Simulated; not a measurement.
Run report: PbS, single-point calculation

- system: PbS (Cmcm, 4 atoms in the cell)
- method: DFT, PBE, plane waves, PAW, no spin polarisation

The structure derives from a Materials Project entry. The geometry comes from this level: r2scan-rvv10 (a point of a series of volumes). It belongs to a series of runs on one base structure; here: volume -8%. Figures and captions count atoms from 1; the log counts them from 0 in places.

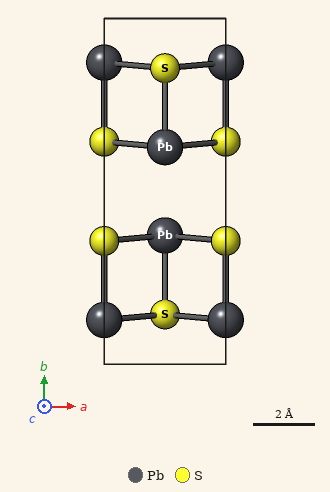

The structure (ball-and-stick view of the cell 2 times as large as that of the calculation, set on its symmetry axes, along the c axis). Near neighbours in the crystal (not all of them lie inside the picture): Pb has 5 S at 2.61 to 2.89 Å; S has 5 Pb at 2.61 to 2.89 Å.

**The input**
```yaml
crystal:
  lattice:
    - [2.007178647, -5.7083919479, 0.0]
    - [2.007178647, 5.7083919479, 0.0]
    - [0.0, 0.0, 4.1436586423]
  atoms:
    - { symbol: Pb, position: [0.8722772593, 0.1277227407, 0.75] }
    - { symbol: Pb, position: [0.1277227407, 0.8722772593, 0.25] }
    - { symbol: S, position: [0.6436799881, 0.3563200119, 0.75] }
    - { symbol: S, position: [0.3563200119, 0.6436799881, 0.25] }
kpoints:
  mp_grid: { grid: [4, 4, 2] }
hamiltonian:
  xc: pbe
scf:
  occupations: { method: fermi_dirac, width: 0.02 }
  n_extra_bands: 5
output:
  forces: true
  stress: true
  eigenvalues: true
basis:
  ecutwfc: 260
```

Machine: 2 threads of Arm Neoverse V1, 24 GiB of memory available, shared host.

Launched with:
```bash
dft run input.yaml --threads 2 --pin off --max-ram 3686MiB --backend cpu --events-out ev --progress --plain --runs-dir out
```

**The program's output**
```
Warning: basis.ecutwfc = 260 eV is below the records' recommended 420 eV, and the density's cutoff is lower with it unless basis.ecutrho_ratio is high enough to keep the records' density cutoff: compare with a run at a higher cutoff
scf.n_extra_bands = 5 over 20 filled bands (N_el = 40.0): the run solves 25 bands
Engine: dft, aarch64-unknown-linux-gnu
Pseudopotentials: kind: paw
Pseudopotential: Pb, paw, valence charge 14, recommended cutoff 420 eV (normal), Pb.paw
Pseudopotential: S, paw, valence charge 6, recommended cutoff 420 eV (normal), S.paw
Functional definition: PBE
  parameter kappa = 0.804
  parameter beta = 0.06672455060314922
  exchange = pbe_x(kappa = kappa, mu = beta*pi^2/3)
  correlation = pbe_c(beta = beta)
Crystal: 4 atoms, lattice volume = 94.954 Å³
Basis set: ecut = 260 eV, 913 PW (Γ), exchange–correlation on 64×64×48 points (8 copies of the dense FFT grid, shifted against one another)
Bands: 25, of which v1, the nominal top of the filled ones, is band 20 counted from 1 (19 counted from 0)
Symmetry: 8 space group operations
Space group: Cmcm (ITA 63), of the structure as read, at distance tolerance 4.6e-5 Å
k-points: 14 of 32
Non-local potential: Pb, projectors of the file, l = 0: 2, l = 1: 2, l = 2: 2, l = 3: 2
Non-local potential: S, projectors of the file, l = 0: 2, l = 1: 2, l = 2: 2
PAW form: soft (Blöchl's): semilocal exchange-correlation on the pseudo side does not see the compensation charge
PAW one-centre angular grid: Pb, 590 points (default); XC on 64 Gauss nodes
PAW one-centre angular grid: S, 110 points (default); XC on 64 Gauss nodes
Initial density: superposition of atomic densities (neutral atoms: chi_scale 0, normalization atom), corrected by the library's trained network
Initial wavefunctions: pseudopotential atomic-orbital guess
Functional: x = pbe(κ = 0.804, μ = 0.2195149727645171), c = pbe(β = 0.06672455060314922)
SCF iter   1: F=—  HF=-25617.801541 eV  |F-HF|=—  |Δ(HF+E_count)|=         —  Δρ=9.22e-3  dr2=3.82e-2  ethr=1.77e-3  ⟨swp⟩=7.6  Hψ=1797  notcnv=0
preconditioner: auto → Resta (q_TF=auto, 2.362 Å⁻¹)  ε∞=3.7  [insulator: Δε(μ)=1.143 eV  Ē_g=14.671 eV  σ=0.020 eV  W_gap=1.00  n_scr=26 (ndim 8)  ℏωp=24.1 eV  f_vac=0.000  D(μ)=0.00/eV (n_scr^D=0)  ε∞_Penn≈3.7]
SCF iter   2: F=—  HF=-25617.787518 eV  |F-HF|=—  |Δ(HF+E_count)|=   1.40e-2  Δρ=4.19e-3  dr2=6.53e-3  ethr=9.55e-5  ⟨swp⟩=2.9  Hψ=793  notcnv=0  defer=13
SCF iter   3: F=—  HF=-25617.787285 eV  |F-HF|=—  |Δ(HF+E_count)|=   2.33e-4  Δρ=6.81e-4  dr2=2.19e-4  ethr=1.63e-5  ⟨swp⟩=2.0  Hψ=674  notcnv=0  defer=13
SCF iter   4: F=—  HF=-25617.787430 eV  |F-HF|=—  |Δ(HF+E_count)|=   1.45e-4  Δρ=1.49e-4  dr2=2.62e-5  ethr=5.47e-7  ⟨swp⟩=2.7  Hψ=582  notcnv=0  defer=13
SCF iter   5: F=—  HF=-25617.787451 eV  |F-HF|=—  |Δ(HF+E_count)|=   2.15e-5  Δρ=3.35e-5  dr2=1.53e-6  ethr=6.55e-8  ⟨swp⟩=2.0  Hψ=443  notcnv=0  defer=13
SCF iter   6: F=-25617.787452 eV  HF=-25617.787452 eV  |F-HF|=4.46e-8  |Δ(HF+E_count)|=   7.45e-7  Δρ=8.96e-6  dr2=9.53e-8  ethr=2.50e-10  ⟨swp⟩=7.6  Hψ=1798  notcnv=0
SCF 1 converged in 6 iterations: F = -25617.787452 eV  dr2 = 9.53e-8
  greatest PAW one-centre occupation: 0.991 electrons in one spin orbital (limit 2), on the Pb atom at site 1 (counted from 0), in its partial waves of l = 2
```

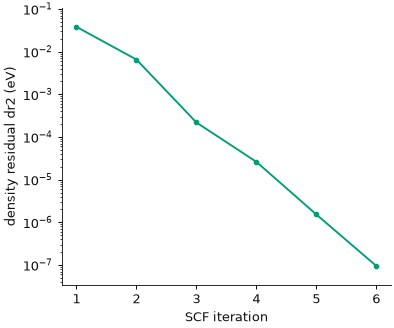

Convergence of the self-consistent field: density residual dr2 against the SCF iteration. The residual falls at every step.

```
SCF converged after 6 iterations
Free energy (F): -25617.787452 eV
Harris-Foulkes:  -25617.787452 eV  (|F-HF|=4.46e-8)
Internal energy: -25617.787452 eV  (E = F + TS)
E sigma→0 (E₀):  -25617.787452 eV
Fermi energy:    9.719594 eV
--- Per-component energies (eV) ---
  E_band       = -68.161284
  E_kinetic    = 801.430253
  E_local      = -2329.604437  (includes V_loc(G=0)·N_el)
  E_nonlocal   = 749.597394
  E_hartree    = 913.012746
  E_xc         = -640.355668
  E_vxc        = -445.483228  (∫ρ·V_xc dr)
  E_paw        = -22005.140042  (= ΣΔE_a)
  E_vpaw       = -670.130373  (= ΣTr[D̂ρ^β])
  E_aug_tail   = 0.000702  (compensation charges beyond the density's cutoff)
  E_ewald      = -3106.728400
  E_smearing   = -0.000000  (= −TS)
  E_closure    = 0.000000  (closes the sum)
  Σ components = -25617.787452   (vs F -25617.787452, Δ=0.00e0)
--- Forces (eV/Å), atoms counted from 1 ---
  atom   1  Pb     0.00000000    -0.54409201     0.00000000
  atom   2  Pb     0.00000000     0.54409201     0.00000000
  atom   3  S      0.00000000     0.37681679     0.00000000
  atom   4  S      0.00000000    -0.37681679     0.00000000
  max |Σ_I F_I| component: 5.55e-17 eV/Å
--- Stress (GPa, compression-positive) ---
        7.044174       0.000000       0.000000
        0.000000       7.812567       0.000000
        0.000000       0.000000       9.664092
  P = ⅓ Tr σ = 8.1736 GPa (81.736 kbar)
--- Band table (eV; the first three rows and the last of 14) ---
  k-point 0: bands = ["-7.5261", "-7.3684", "-7.3514", "-7.3345", "-7.2859", "-7.2855", "-7.2817", "-7.2510", "-7.2387", "-7.1821", "-4.6036", "-2.2880", "2.3405", "3.4400", "4.3185", "5.6752", "6.3921", "7.1164", "7.3810", "8.5384", "13.6605", "14.0620", "14.3100", "15.0758", "15.5672"]
  k-point 1: bands = ["-7.3886", "-7.3886", "-7.3273", "-7.3273", "-7.3020", "-7.3020", "-7.2588", "-7.2588", "-7.2143", "-7.2143", "-3.1476", "-3.1476", "1.2027", "1.2027", "5.8889", "5.8889", "7.8039", "7.8039", "9.1505", "9.1505", "10.9625", "10.9625", "11.9248", "11.9248", "14.6534"]
  k-point 2: bands = ["-7.4763", "-7.3588", "-7.3459", "-7.3108", "-7.3025", "-7.2960", "-7.2880", "-7.2638", "-7.2432", "-7.1834", "-4.1360", "-2.3725", "1.3539", "2.3259", "4.9922", "6.3034", "7.0193", "7.7066", "8.1797", "8.6356", "11.5678", "12.8991", "13.0544", "13.7859", "13.9814"]
  k-point 13: bands = ["-7.4179", "-7.4179", "-7.3035", "-7.3035", "-7.2799", "-7.2799", "-7.2445", "-7.2445", "-7.2396", "-7.2396", "-3.0529", "-3.0529", "0.5860", "0.5860", "7.6652", "7.6652", "7.8018", "7.8018", "8.6063", "8.6063", "11.1544", "11.1544", "12.5070", "12.5070", "12.7521"]
```

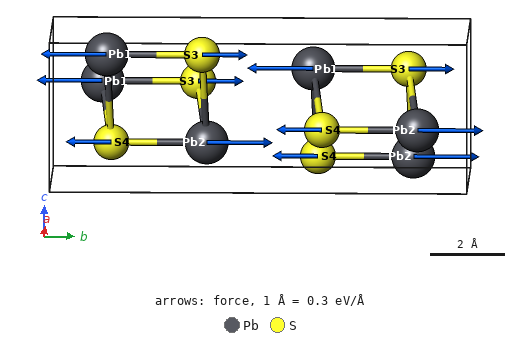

Forces on the atoms as blue arrows (ball-and-stick view of the cell 2 times as large as that of the calculation, set on its symmetry axes, seen at an oblique angle; atoms are numbered from 1 in the order of the input). The largest act on Pb1, Pb2 (0.54 eV/Å); S3, S4 (0.38 eV/Å). 

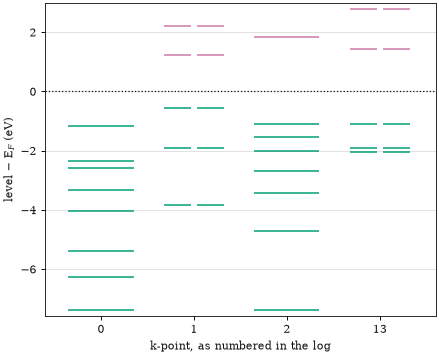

Kohn–Sham levels near the Fermi level (dotted) at the few k-points that the log prints; levels within 0.02 eV of each other stand side by side. Among these points the highest filled and lowest empty levels are 1.81 eV apart; the gap on the full mesh, 1.12 eV, has an edge at a point that isn't printed.

**Key numbers**

| quantity | value |
| --- | --- |
| outcome | converged |
| space group (tolerance 0.01 Å) | Cmcm (63) |
| electrons treated | 40 |
| free energy | −25617.7875 eV |
| Fermi energy | 9.720 eV |
| gap on the k-point mesh | 1.12 eV |
| pressure | 8.17 GPa |
| largest force (length of the vector) | 0.544 eV/Å |
| wall time | 0.75 s (CPU time 1.4 s) |
| peak memory | 0.3 GiB |

**Remarks**

Warnings of the run: the cutoff is below the recommended one. Spin–orbit coupling is left out, which matters for Pb. The k-point mesh may be coarse for a cell of this size, so the results may not be converged.
